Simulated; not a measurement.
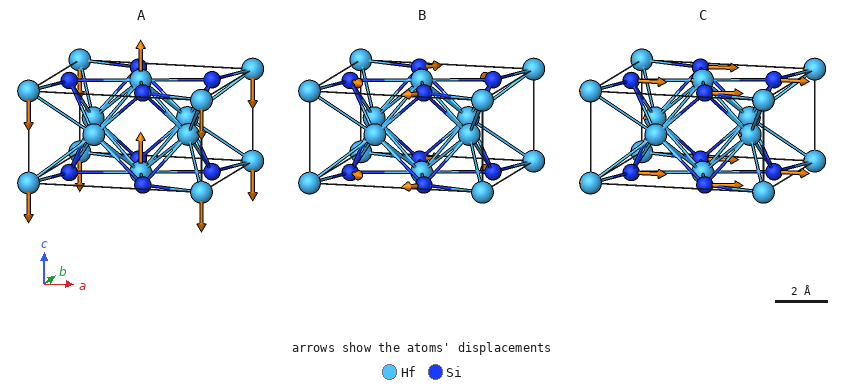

Modes of crystalline Hf3Si2, space group P4/mbm (No. 127), at the zone centre (one member of each degenerate set). The orange arrows give the relative displacements of the atoms. A ball-and-stick model of the cell of the calculation, seen slightly off an axis.

Computed with an electronic-structure code, DFT PBEsol, scalar-relativistic, plane waves, PAW.

The frequencies depend somewhat on the k-mesh and the smearing.

> Which are infrared-active and which Raman-active?

A is A₁u, silent by symmetry (neither infrared- nor Raman-active) (98 cm⁻¹). B is B₂g, Raman-active by symmetry (418 cm⁻¹). C is E_u, infrared-active by symmetry (314 cm⁻¹). The crystal has a centre of inversion, so no mode is both. In a metal the free carriers screen the infrared response.

Timing: the PBEsol phonon run behind this took 6.3 min of wall time on 4 threads of Intel Xeon Platinum 8488C (Sapphire Rapids), with a peak memory of 6.2 GiB. The host was shared, and the program was a development build.
